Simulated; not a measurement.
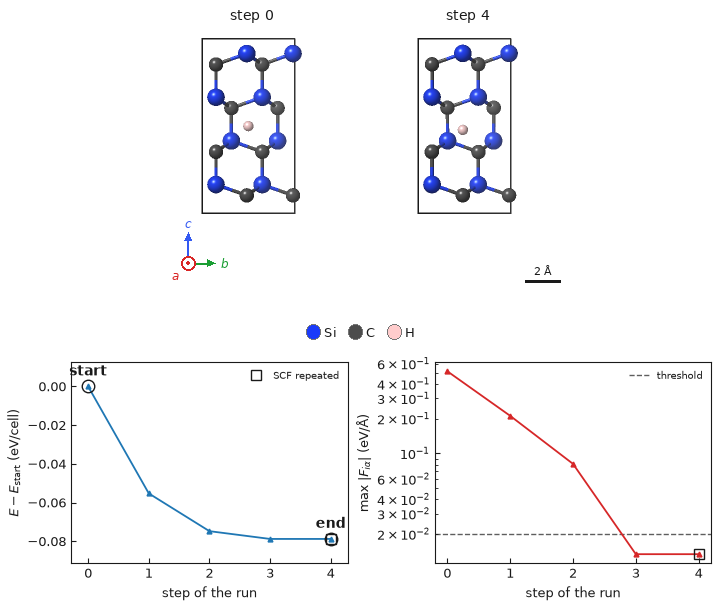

First and last geometry of a relaxation of a defect cell of composition Si₁₆HC₁₆, with the history of the run. The picture is a ball-and-stick view of the cell of the calculation (origin shifted), seen along the a axis.

Case: H interstitial, charge +0, atoms relaxed.

Computed with DFT PBE, scalar-relativistic, plane waves, PAW.

Input
```yaml
crystal:
  lattice:
    - [3.0941201802, -5.3591733569, 0.0]
    - [-6.1882403605, 1.0e-10, 0.0]
    - [0.0, 0.0, -10.1293392031]
  atoms:
    - { symbol: Si, position: [0.3333333333, 0.1666666667, 0.0621558122] }
    - { symbol: Si, position: [0.8333333333, 0.1666666667, 0.0621558122] }
    - { symbol: Si, position: [0.3333333333, 0.6666666667, 0.0621558122] }
    - { symbol: Si, position: [0.8333333333, 0.6666666667, 0.0621558122] }
    - { symbol: Si, position: [0.1666666667, 0.3333333333, 0.5621558122] }
    - { symbol: Si, position: [0.6666666667, 0.3333333333, 0.5621558122] }
    - { symbol: Si, position: [0.1666666667, 0.8333333333, 0.5621558122] }
    - { symbol: Si, position: [0.6666666667, 0.8333333333, 0.5621558122] }
    - { symbol: Si, position: [0.5, 0.5, 0.3121004435] }
    - { symbol: Si, position: [1.0, 0.5, 0.3121004435] }
    - { symbol: Si, position: [0.5, 1.0, 0.3121004435] }
    - { symbol: Si, position: [1.0, 1.0, 0.3121004435] }
    - { symbol: Si, position: [0.5, 0.5, 0.8121004435] }
    - { symbol: Si, position: [1.0, 0.5, 0.8121004435] }
    - { symbol: Si, position: [0.5, 1.0, 0.8121004435] }
    - { symbol: Si, position: [1.0, 1.0, 0.8121004435] }
    - { symbol: C, position: [0.3333333333, 0.1666666667, 0.2501925541] }
    - { symbol: C, position: [0.8333333333, 0.1666666667, 0.2501925541] }
    - { symbol: C, position: [0.3333333333, 0.6666666667, 0.2501925541] }
    - { symbol: C, position: [0.8333333333, 0.6666666667, 0.2501925541] }
    - { symbol: C, position: [0.1666666667, 0.3333333333, 0.7501925541] }
    - { symbol: C, position: [0.6666666667, 0.3333333333, 0.7501925541] }
    - { symbol: C, position: [0.1666666667, 0.8333333333, 0.7501925541] }
    - { symbol: C, position: [0.6666666667, 0.8333333333, 0.7501925541] }
    - { symbol: C, position: [0.0, 0.0, 0.4995521902] }
    - { symbol: C, position: [0.5, 0.0, 0.4995521902] }
    - { symbol: C, position: [0.0, 0.5, 0.4995521902] }
    - { symbol: C, position: [0.5, 0.5, 0.4995521902] }
    - { symbol: C, position: [0.0, 0.0, 0.9995521902] }
    - { symbol: C, position: [0.5, 0.0, 0.9995521902] }
    - { symbol: C, position: [0.0, 0.5, 0.9995521902] }
    - { symbol: C, position: [0.5, 0.5, 0.9995521902] }
    - { symbol: H, position: [0.6943093758, 0.8502512821, 0.1469158723], spin: 1.0 }
basis:
  ecutwfc: 420
  xc_grid: 2
kpoints:
  mp_grid: { grid: [2, 2, 2], shift: [0.0, 0.0, 0.0] }
hamiltonian:
  xc: pbe
scf:
  occupations: { method: gaussian, width: 0.02 }
output:
  forces: true
  stress: false
  eigenvalues: true
  populations: true
magnetization:
  spin_polarized: true
relax:
  adjacent_minimum: "off"
  f_tol: 0.02
  max_steps: 60
```

Run as
```bash
dft run input.yaml --threads 4 --pin off --max-ram 8192MiB --backend cpu --events-out ev --progress --plain --runs-dir out
```

Q: Did the run converge, and what did it change?

A: It converged. After 3 accepted moves (4 points after the start) the energy has fallen by 78.8 meV per cell of the calculation. Largest force component: 0.52 eV/Å at the start, 0.013 eV/Å at the end. 1 step only repeated the SCF at the same geometry. The largest move is that of H33, 0.26 Å roughly along [−2 −1 −2]. Largest moves by element: H 0.26 Å, C 0.03 Å, Si 0.02 Å. The cell doesn't change. Near-neighbour distances that change, for instance: Si1–C29 1.896 → 1.880 Å, Si2–C18 1.905 → 1.916 Å, Si10–C27 1.899 → 1.894 Å, Si1–C17 1.905 → 1.909 Å. Bond angles that change, for instance: Si3–C32–Si4 109.4° → 107.2°.

Limits of the set-up: the k-point mesh may be coarse for a cell with partly filled bands; the periodic images lie only 6.2 Å apart, so the values are limited by the cell's size.

A run of the PBE relaxation behind this (33 atoms in its input) needed 2.4 min on 4 threads of AMD EPYC 7571, with a peak memory of 1.4 GiB. The host was shared, so the time is rough. The program was a development build.
